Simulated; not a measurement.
GdFe2SiC: single-point calculation (part 1 of 2)

GdFe2SiC (Cmcm, 10 atoms in the cell), computed with DFT PBEsol, scalar-relativistic, plane waves, PAW, spin-polarised.

The structure derives from a Materials Project entry. Figures and captions count atoms from 1; the log counts them from 0 in places.

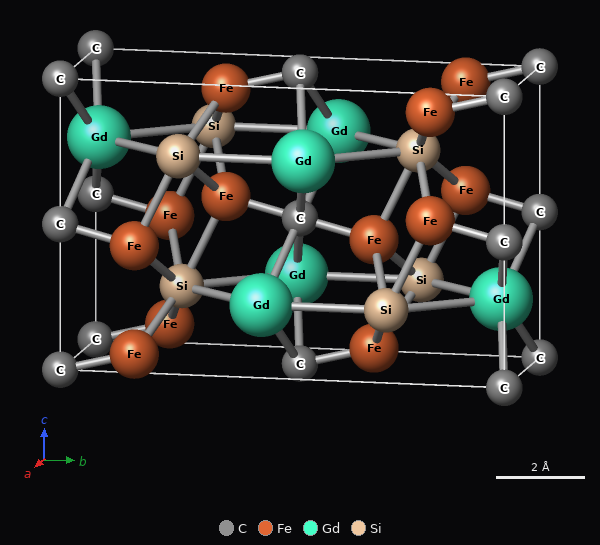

Figure 1. The input geometry (ball-and-stick view of the cell 2 times as large as that of the calculation, set on its symmetry axes, seen slightly off an axis). An atom can appear more than once, as a periodic image.

**Input**
```yaml
crystal:
  lattice:
    - [1.89251571, -5.19201638, 0.0]
    - [1.89251571, 5.19201638, 0.0]
    - [0.0, 0.0, 6.7676819]
  atoms:
    - { symbol: C, position: [0.0, 0.0, 0.0] }
    - { symbol: C, position: [0.0, 0.0, 0.5] }
    - { symbol: Fe, position: [0.833331, 0.166669, 0.063788], spin: 2.5 }
    - { symbol: Fe, position: [0.166669, 0.833331, 0.936212], spin: 2.5 }
    - { symbol: Fe, position: [0.166669, 0.833331, 0.563788], spin: 2.5 }
    - { symbol: Fe, position: [0.833331, 0.166669, 0.436212], spin: 2.5 }
    - { symbol: Gd, position: [0.547179, 0.452821, 0.25], spin: 7.0 }
    - { symbol: Gd, position: [0.452821, 0.547179, 0.75], spin: 7.0 }
    - { symbol: Si, position: [0.266085, 0.733915, 0.25] }
    - { symbol: Si, position: [0.733915, 0.266085, 0.75] }
basis:
  ecutwfc: 420
kpoints:
  mp_grid: { grid: [6, 6, 4] }
hamiltonian:
  xc: pbesol
scf:
  occupations: { method: gaussian, width: 0.1 }
  lower_state_search: "off"
output:
  forces: true
  stress: true
  eigenvalues: true
  populations: true
  hubbard: { sites: [{ species: Gd, l: f }] }
magnetization:
  spin_polarized: true
```

Machine: 8 threads of Arm Neoverse V1, 24 GiB of memory available, shared host.

Launch command:
```bash
dft run input.yaml --threads 8 --pin off --max-ram 14336MiB --backend cpu --events-out ev --progress --plain --runs-dir out
```

**Log**
```
Gd: projections on atomic orbitals take those of the free atom [Kr 4d10] 4f7 5s2 5p6 5d1 6s2, of charge +0.00 (hamiltonian.pseudopotentials.projection_atoms); the dataset's partial waves leave at most 2.5e-4 of an orbital's norm unspanned inside its sphere
Engine: dft, aarch64-unknown-linux-gnu
Pseudopotentials: kind: paw
Pseudopotential: C, paw, valence charge 4, recommended cutoff 420 eV (normal), C.paw
Pseudopotential: Fe, paw, valence charge 16, recommended cutoff 420 eV (normal), Fe.paw
Pseudopotential: Gd, paw, valence charge 18, recommended cutoff 420 eV (normal), Gd.paw
Pseudopotential: Si, paw, valence charge 4, recommended cutoff 420 eV (normal), Si.paw
Functional definition: PBEsol
  exchange = pbesol_x
  correlation = pbesol_c
Crystal: 10 atoms, lattice volume = 132.998 Å³
Basis set: ecut = 420 eV, 2597 PW (Γ), exchange–correlation on 80×80×96 points (8 copies of the dense FFT grid, shifted against one another)
Bands: 84, of which v1, the nominal top of the filled ones, is band 58 counted from 1 (57 counted from 0)
Symmetry: 8 space group operations
Space group: Cmcm (ITA 63), of the structure as read, at distance tolerance 5.1e-5 Å
Magnetic group: BNS 63.457 (UNI 555), of the structure as read, at distance tolerance 5.1e-5 Å
k-points: 39 of 144
Non-local potential: C, projectors of the file, l = 0: 2, l = 1: 2, l = 2: 1
Non-local potential: Fe, projectors of the file, l = 0: 3, l = 1: 2, l = 2: 3, l = 3: 1
Non-local potential: Gd, projectors of the file, l = 0: 3, l = 1: 2, l = 2: 2, l = 3: 3
Non-local potential: Si, projectors of the file, l = 0: 2, l = 1: 2, l = 2: 2
PAW form: soft (Blöchl's): semilocal exchange-correlation on the pseudo side does not see the compensation charge
PAW frozen core: C, regenerated for the run's functional, and the local potential with it (the file was generated under x = pbe(κ = 0.804, μ = 0.2195149727645171), c = pbe(β = 0.06672455060314922))
PAW frozen core: Fe, regenerated for the run's functional, and the local potential with it (the file was generated under x = pbe(κ = 0.804, μ = 0.2195149727645171), c = pbe(β = 0.06672455060314922))
PAW frozen core: Gd, regenerated for the run's functional, and the local potential with it (the file was generated under x = pbe(κ = 0.804, μ = 0.2195149727645171), c = pbe(β = 0.06672455060314922))
PAW frozen core: Si, regenerated for the run's functional, and the local potential with it (the file was generated under x = pbe(κ = 0.804, μ = 0.2195149727645171), c = pbe(β = 0.06672455060314922))
PAW one-centre angular grid: C, 110 points (default); XC on 64 Gauss nodes
PAW one-centre angular grid: Fe, 590 points (default); XC on 64 Gauss nodes
PAW one-centre angular grid: Gd, 590 points (default); XC on 64 Gauss nodes
PAW one-centre angular grid: Si, 110 points (default); XC on 64 Gauss nodes
Initial density: superposition of atomic densities (chi_scale 0.1, normalization cell, long waves kept (reshape's long-wave potential 0.01 eV rms))
Starting moments: Σ|m| = 24 μB on 6 of 10 sites
Initial wavefunctions: pseudopotential atomic-orbital guess
Functional: x = pbesol(κ = 0.804, μ = 0.12345679012345678), c = pbesol(β = 0.046)
SCF iter   1: F=—  HF=-37990.094408 eV  |F-HF|=—  |Δ(HF+E_count)|=         —  Δρ=2.25e-1 (↑2.25e-1 ↓1.12e-1)  dr2=8.03e1  dr2_m=2.17e1  M=18.269 μB ∫|m|=19.246 μB  β_m=0.30  ethr=3.10e-3  ⟨swp⟩=5.6  Hψ=23069  notcnv=0  defer=32
preconditioner: auto → Kerker (q_TF=auto, 2.667 Å⁻¹)  [metal: Δε(μ)=0.005 eV  Ē_g=9.028 eV  σ=0.100 eV  W_gap=0.03  n_scr=52 (ndim 8)  ℏωp=28.8 eV  f_vac=0.000  D(μ)=23.69/eV (n_scr^D=398)]
spin=Collinear: Kerker preconditioning applied to the charge; magnetization (m = ρ↑ − ρ↓) channel mixes plain (no charge-response kernel on spin).
SCF iter   2: F=—  HF=-38002.549885 eV  |F-HF|=—  |Δ(HF+E_count)|=    1.25e1  Δρ=3.22e-1 (↑3.22e-1 ↓3.02e-1)  dr2=5.09e2  dr2_m=1.86e1  M=9.955 μB ∫|m|=10.475 μB  β_m=0.30  ethr=3.10e-3  ⟨swp⟩=4.5  Hψ=15558  notcnv=0  defer=735
SCF iter   3: F=—  HF=-37990.990641 eV  |F-HF|=—  |Δ(HF+E_count)|=    1.16e1  Δρ=1.78e-1 (↑1.78e-1 ↓5.64e-2)  dr2=6.35e1  dr2_m=9.03e0  M=16.558 μB ∫|m|=17.332 μB  β_m=0.30  ethr=3.10e-3  ⟨swp⟩=4.0  Hψ=16680  notcnv=0  defer=754
SCF iter   4: F=—  HF=-37990.873169 eV  |F-HF|=—  |Δ(HF+E_count)|=   1.17e-1  Δρ=1.68e-1 (↑1.41e-1 ↓1.68e-1)  dr2=1.76e0  dr2_m=2.89e1  M=18.141 μB ∫|m|=19.129 μB  β_m=0.30  ethr=3.10e-3  ⟨swp⟩=2.7  Hψ=9884  notcnv=0  defer=827
SCF iter   5: F=—  HF=-37991.946331 eV  |F-HF|=—  |Δ(HF+E_count)|=    1.07e0  Δρ=1.22e-1 (↑1.02e-1 ↓1.22e-1)  dr2=8.23e-1  dr2_m=1.53e1  M=17.978 μB ∫|m|=18.993 μB  β_m=0.30  ethr=1.52e-3  ⟨swp⟩=2.9  Hψ=10948  notcnv=0  defer=795
SCF iter   6: F=—  HF=-37992.682846 eV  |F-HF|=—  |Δ(HF+E_count)|=   7.37e-1  Δρ=9.31e-2 (↑7.08e-2 ↓9.31e-2)  dr2=1.25e0  dr2_m=8.14e0  M=17.764 μB ∫|m|=18.766 μB  β_m=0.30  ethr=7.10e-4  ⟨swp⟩=2.1  Hψ=7261  notcnv=0  defer=792
SCF iter   7: F=—  HF=-37993.037095 eV  |F-HF|=—  |Δ(HF+E_count)|=   3.54e-1  Δρ=6.82e-2 (↑5.02e-2 ↓6.82e-2)  dr2=6.27e-1  dr2_m=4.27e0  M=17.616 μB ∫|m|=18.618 μB  β_m=0.30  ethr=7.10e-4  ⟨swp⟩=2.2  Hψ=7338  notcnv=0  defer=793
SCF iter   8: F=—  HF=-37993.232915 eV  |F-HF|=—  |Δ(HF+E_count)|=   1.96e-1  Δρ=5.20e-2 (↑3.53e-2 ↓5.20e-2)  dr2=5.45e-1  dr2_m=2.32e0  M=17.439 μB ∫|m|=18.422 μB  β_m=0.30  ethr=5.40e-4  ⟨swp⟩=1.5  Hψ=7406  notcnv=0  defer=791
Mixer restart at iter 8: flushing history
spin-set hold released at iteration 8 (site moments contracting): the magnetisation degrees of freedom join the quasi-Newton model from the next iteration; the mixer history was flushed
SCF iter   9: F=—  HF=-37993.295303 eV  |F-HF|=—  |Δ(HF+E_count)|=   6.24e-2  Δρ=3.32e-2 (↑3.18e-2 ↓3.32e-2)  dr2=1.02e-1  dr2_m=1.26e0  M=17.308 μB ∫|m|=18.283 μB  β_m=0.65  ethr=4.70e-4  ⟨swp⟩=2.5  Hψ=8735  notcnv=0  defer=792
SCF iter  10: F=—  HF=-37994.522976 eV  |F-HF|=—  |Δ(HF+E_count)|=    1.23e0  Δρ=6.13e-2 (↑3.18e-2 ↓6.13e-2)  dr2=1.12e1  dr2_m=2.86e-1  M=16.517 μB ∫|m|=17.359 μB  β_m=0.38  ethr=8.81e-5  ⟨swp⟩=3.7  Hψ=16081  notcnv=0  defer=798  recentre
SCF iter  11: F=—  HF=-37993.454994 eV  |F-HF|=—  |Δ(HF+E_count)|=    1.07e0  Δρ=1.18e-2 (↑1.18e-2 ↓8.19e-3)  dr2=7.47e-2  dr2_m=1.05e-1  M=16.864 μB ∫|m|=17.722 μB  β_m=0.45  ethr=8.81e-5  ⟨swp⟩=3.3  Hψ=15147  notcnv=0  defer=806
SCF iter  12: F=—  HF=-37993.457339 eV  |F-HF|=—  |Δ(HF+E_count)|=   2.34e-3  Δρ=7.22e-3 (↑5.36e-3 ↓7.22e-3)  dr2=1.17e-2  dr2_m=4.75e-2  M=16.675 μB ∫|m|=17.467 μB  β_m=0.73  ethr=6.44e-5  ⟨swp⟩=2.1  Hψ=10980  notcnv=0  defer=818
SCF iter  13: F=—  HF=-37993.480451 eV  |F-HF|=—  |Δ(HF+E_count)|=   2.31e-2  Δρ=4.79e-3 (↑2.00e-3 ↓4.79e-3)  dr2=1.21e-2  dr2_m=1.28e-2  M=16.280 μB ∫|m|=16.905 μB  β_m=0.86  ethr=1.01e-5  ⟨swp⟩=2.3  Hψ=10272  notcnv=0  defer=818
SCF iter  14: F=—  HF=-37993.486892 eV  |F-HF|=—  |Δ(HF+E_count)|=   6.44e-3  Δρ=1.65e-3 (↑1.65e-3 ↓1.19e-3)  dr2=2.72e-3  dr2_m=2.17e-3  M=15.899 μB ∫|m|=16.404 μB  β_m=0.93  ethr=1.01e-5  ⟨swp⟩=2.0  Hψ=10499  notcnv=0  defer=818
SCF iter  15: F=—  HF=-37993.489466 eV  |F-HF|=—  |Δ(HF+E_count)|=   2.57e-3  Δρ=9.61e-4 (↑9.61e-4 ↓9.17e-4)  dr2=7.59e-4  dr2_m=6.82e-4  M=15.633 μB ∫|m|=16.077 μB  β_m=0.97  ethr=2.35e-6  ⟨swp⟩=2.0  Hψ=9043  notcnv=0  defer=818
SCF iter  16: F=—  HF=-37993.490108 eV  |F-HF|=—  |Δ(HF+E_count)|=   6.42e-4  Δρ=3.33e-4 (↑3.33e-4 ↓3.21e-4)  dr2=1.43e-4  dr2_m=6.18e-5  M=15.488 μB ∫|m|=15.897 μB  β_m=0.98  ethr=6.54e-7  ⟨swp⟩=2.0  Hψ=10312  notcnv=0  defer=818
SCF iter  17: F=—  HF=-37993.490157 eV  |F-HF|=—  |Δ(HF+E_count)|=   4.92e-5  Δρ=2.37e-4 (↑5.70e-5 ↓2.37e-4)  dr2=4.45e-5  dr2_m=2.09e-5  M=15.438 μB ∫|m|=15.839 μB  β_m=0.99  ethr=1.23e-7  ⟨swp⟩=2.0  Hψ=9545  notcnv=0  defer=818
SCF iter  18: F=—  HF=-37993.490342 eV  |F-HF|=—  |Δ(HF+E_count)|=   1.85e-4  Δρ=1.97e-4 (↑1.97e-4 ↓1.73e-4)  dr2=1.84e-4  dr2_m=1.74e-6  M=15.410 μB ∫|m|=15.804 μB  β_m=0.99  ethr=3.83e-8  ⟨swp⟩=2.1  Hψ=10147  notcnv=0  defer=818
SCF iter  19: F=—  HF=-37993.490326 eV  |F-HF|=—  |Δ(HF+E_count)|=   1.58e-5  Δρ=8.42e-5 (↑5.40e-5 ↓8.42e-5)  dr2=1.49e-5  dr2_m=1.64e-6  M=15.403 μB ∫|m|=15.796 μB  β_m=0.87  ethr=3.83e-8  ⟨swp⟩=2.4  Hψ=9246  notcnv=0  defer=818
SCF iter  20: F=—  HF=-37993.490327 eV  |F-HF|=—  |Δ(HF+E_count)|=   2.67e-7  Δρ=1.55e-5 (↑1.17e-5 ↓1.55e-5)  dr2=1.60e-7  dr2_m=1.67e-7  M=15.392 μB ∫|m|=15.782 μB  β_m=0.88  ethr=1.29e-8  ⟨swp⟩=2.0  Hψ=8257  notcnv=0  defer=818
SCF iter  21: F=—  HF=-37993.490327 eV  |F-HF|=—  |Δ(HF+E_count)|=   6.40e-8  Δρ=8.56e-6 (↑8.56e-6 ↓7.95e-6)  dr2=3.28e-7  dr2_m=1.13e-8  M=15.389 μB ∫|m|=15.779 μB  β_m=0.94  ethr=8.62e-11  ⟨swp⟩=11.7  Hψ=33201  notcnv=0
SCF iter  22: F=-37993.490327 eV  HF=-37993.490327 eV  |F-HF|=8.91e-8  |Δ(HF+E_count)|=  6.55e-10  Δρ=4.32e-6 (↑4.32e-6 ↓3.52e-6)  dr2=7.91e-8  dr2_m=1.32e-9  M=15.389 μB ∫|m|=15.779 μB  ethr=8.62e-11  ⟨swp⟩=2.7  Hψ=17866  notcnv=0
SCF 1 converged in 22 iterations: F = -37993.490327 eV  dr2 = 7.91e-8
  greatest PAW one-centre occupation: 1.000 electrons in one spin orbital (limit 2), on the Fe atom at site 5 (counted from 0), in its partial waves of l = 0
```

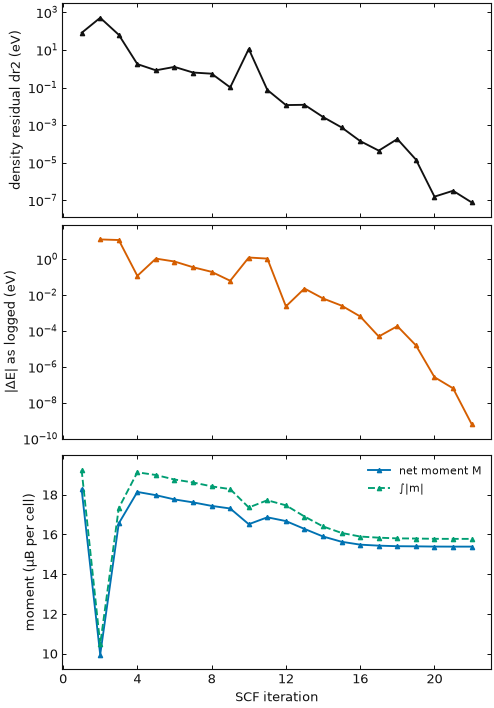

Figure 2. Convergence of the self-consistent field: density residual dr2, size of the energy change and magnetic moment against the SCF iteration. The residual falls unevenly and jumps up by a factor of two or more 4 times on the way down. The net moment goes from 18.3 to 15.4 μB per cell, with excursions between 10.0 and 18.3 on the way.

```
SCF converged after 22 iterations
Magnetization: 15.3892 μB (65.6946 up, 50.3054 down)
Absolute magnetization: 15.7796 μB (∫|ρ↑−ρ↓|, with the PAW one-centre terms)
Spin contamination: 0.0393 ħ² per cell (⟨S²⟩ above its minimum at these occupations)
Per-site moments (μB) at R_I (Å): [(-0.0467745469940839, 0.7357862397532364), (-0.046774546994083864, 0.7357862397532365), (0.3462073249542307, 0.7357862397532365), (0.346207324954231, 0.7357862397532364), (0.34620732495423107, 0.7357862397532365), (0.346207324954231, 0.7357862397532365), (6.85164609232376, 1.06647172194378), (6.851646092323761, 1.06647172194378), (-0.021597813112653286, 0.9740132645138405), (-0.021597813112653064, 0.9740132645138407)]
Free energy (F): -37993.490327 eV
Harris-Foulkes:  -37993.490327 eV  (|F-HF|=8.91e-8)
Internal energy: -37993.444398 eV  (E = F + TS)
E sigma→0 (E₀):  -37993.467362 eV
Entropy (-TS):   -0.045929 eV (-4.593 meV/atom)
Fermi energy:    15.357459 eV
--- Per-component energies (eV) ---
  E_band       = -824.271902
  E_kinetic    = 2495.406828
  E_local      = -14034.643942  (includes V_loc(G=0)·N_el)
  E_nonlocal   = 1541.442263
  E_hartree    = 5956.412197
  E_xc         = -1149.600121
  E_vxc        = -1340.084834  (∫ρ·V_xc dr)
  E_paw        = -19207.555873  (= ΣΔE_a)
  E_vpaw       = -1399.197335  (= ΣTr[D̂ρ^β])
  E_aug_tail   = 0.003602  (compensation charges beyond the density's cutoff)
  E_ewald      = -13597.053822
  E_core_change = 2.144471  (= ΣΔE_core)
  E_smearing   = -0.045929  (= −TS)
  E_closure    = -0.000000  (closes the sum)
  Σ components = -37993.490327   (vs F -37993.490327, Δ=0.00e0)
```

Timing: the PBEsol single point behind this (10 atoms in its input) needed 20 s on 8 threads of Arm Neoverse V1. The machine was shared with other jobs. The program was a development build.
